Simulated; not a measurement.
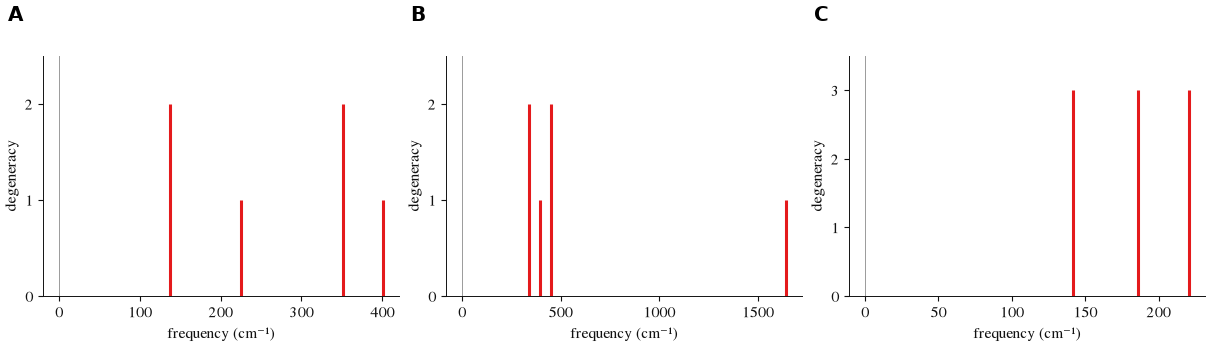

Each panel shows the zone-centre optical phonon frequencies (the three acoustic modes are left out) for one of these solids: HfRh₃, Pm-3m (No. 221), 14.5 Å³/atom; Y₂C, R-3m (No. 166), 22.3 Å³/atom; YC₂, I4/mmm (No. 139), 13.5 Å³/atom.

Computed with an electronic-structure code: harmonic phonon frequencies at the zone centre with atoms at rest in the given cell, without the long-range term of polar modes, the three translations left out, imaginary frequencies are negative; plane waves with PAW datasets, Γ-centred k mesh. Level: PBEsol, no spin polarisation.

> Which panel belongs to which solid?

A is Y₂C (modes from 136.9 to 401.1 cm⁻¹); B is YC₂ (modes from 338.3 to 1644.8 cm⁻¹); C is HfRh₃ (modes from 141.5 to 220.9 cm⁻¹).

For HfRh₃, limits of the calculation: metal sensitive to the k mesh.

For Y₂C, limits of the calculation: a known weakness of the program can leave such a cell on a higher state; metal sensitive to the k mesh.

For YC₂, limits of the calculation: metal sensitive to the k mesh.

Time and hardware: 3 timed runs behind this (PBEsol phonon) needed 2.9 to 14 min of wall time each, on one thread of Arm Neoverse V1 or Arm Neoverse V2. The hosts were shared with other jobs. The program was a development build.
